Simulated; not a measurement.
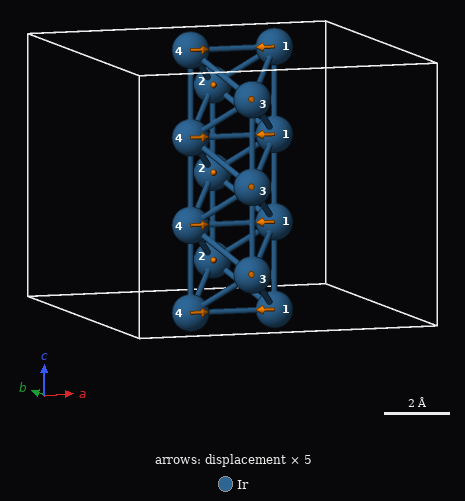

This is a relaxation of a wire of composition Ir. The starting structure is drawn; orange arrows show the displacements (the part carried along by the change of the cell is left out), 5 times their true length.

The picture is a ball-and-stick view of the 3 repeat of the cell, with the vacuum cut short, seen slightly off an axis.

Case: wire along [1 1 0], 4 atoms a period.

The calculation used DFT PBE, scalar-relativistic, plane waves, PAW. Settings: plane-wave cutoff 420 eV; k-point mesh 1 × 1 × 20; occupations gaussian; smearing width 0.05 eV; no spin polarisation; cell relaxed at fixed a, b, alpha, beta, gamma; force threshold 0.02 eV/Å; at most 45 steps.

Describe the change and its energy.

Answer. The largest moves relative to the centre of the atoms, 0.13 Å, are those of Ir1 and Ir4. Along the periodic axis the drawn cell goes c 8.211 → 7.749 Å (−5.6 %). Near-neighbour distances that change, for instance: Ir1–Ir4 2.737 → 2.486 Å, Ir1–Ir1 2.737 → 2.583 Å, Ir1–Ir2 2.737 → 2.605 Å. Bond angles that change, for instance: Ir1–Ir2–Ir4 90.0° → 87.0°, Ir1–Ir2–Ir4 60.0° → 57.0°. After 5 accepted moves (6 points after the start) the energy has fallen by 1.119 eV per cell of the calculation. Largest force component: 3.1 eV/Å at the start, 0.006 eV/Å at the end. The SCF was repeated once at an unchanged geometry on a basis and grid sized afresh for the cell, which shifted the energy by 2.6 meV per cell of the calculation at most.

Limits of the set-up: the k-point mesh may be coarse for a cell with partly filled bands.

Time and hardware: the PBE cell relaxation behind this (4 atoms in its input) took 29 s on 4 threads of Arm Neoverse V1, with a peak memory of 0.8 GiB. The command was `dft run input.yaml --threads 4 --pin off --max-ram 11264MiB --backend cpu --events-out ev --progress --plain --runs-dir out`. The host was shared with other jobs. The program was a development build.
